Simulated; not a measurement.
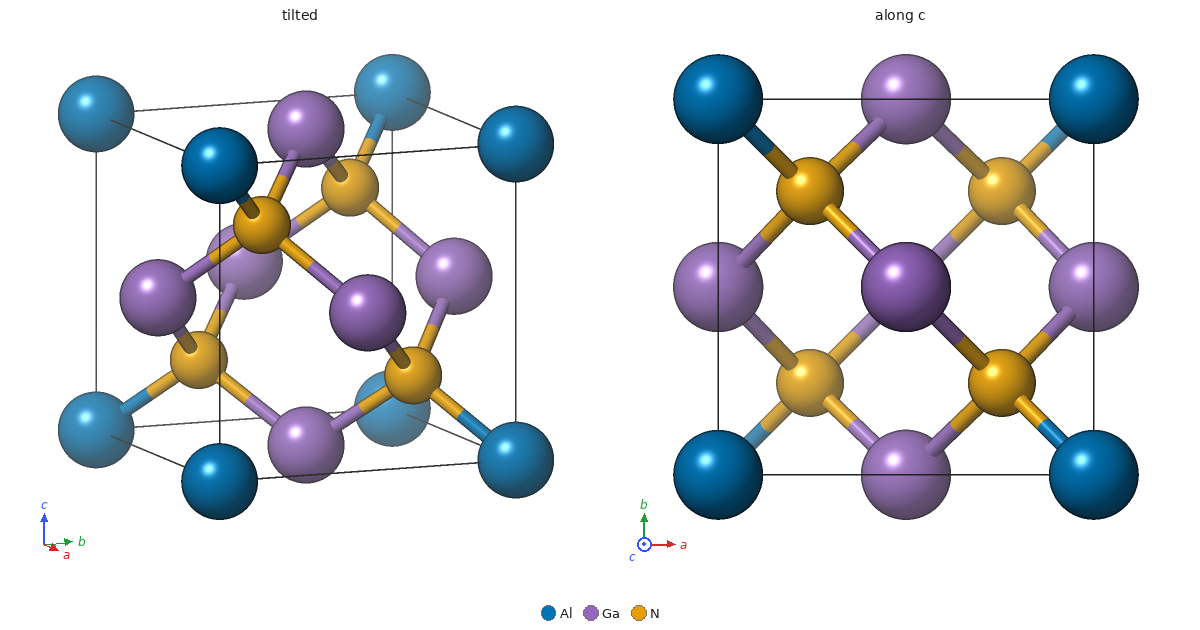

An orthographic ball-and-stick view of the structure, slightly off an axis and along the c axis. The wireframe shows the conventional unit cell.

AlGa3N4, space group P-43m (No. 215), a = 4.47 Å, b = 4.47 Å, c = 4.47 Å, α = 90.00°, β = 90.00°, γ = 90.00°.

Level of theory and settings: DFT r2SCAN, scalar-relativistic, plane waves, PAW, E_cut = 500 eV, a 6×6×6 grid in reciprocal space, Gaussian smearing of 0.02 eV, no spin polarisation.

Classify it as metallic or gapped, with the value.

A semiconductor at this level, with a gap of 2.82 eV on the k-mesh (the true edges may lie between mesh points, so the gap can be somewhat smaller).

What is the pressure at this volume?

The computed pressure is 0.0 GPa, close to zero.

The structure comes from a structure listed in the Materials Project. Earlier steps of the study may have refined or changed the cell and positions. It went into a calculation with the program.

Time and hardware: a run of the r2SCAN single point behind this (8 atoms in its input) took 15 s on 2 threads of Intel Xeon at 2.5 GHz (Skylake/Cascade Lake), with a peak memory of 0.55 GiB. The host was shared, so the time is rough. The program was a development build.
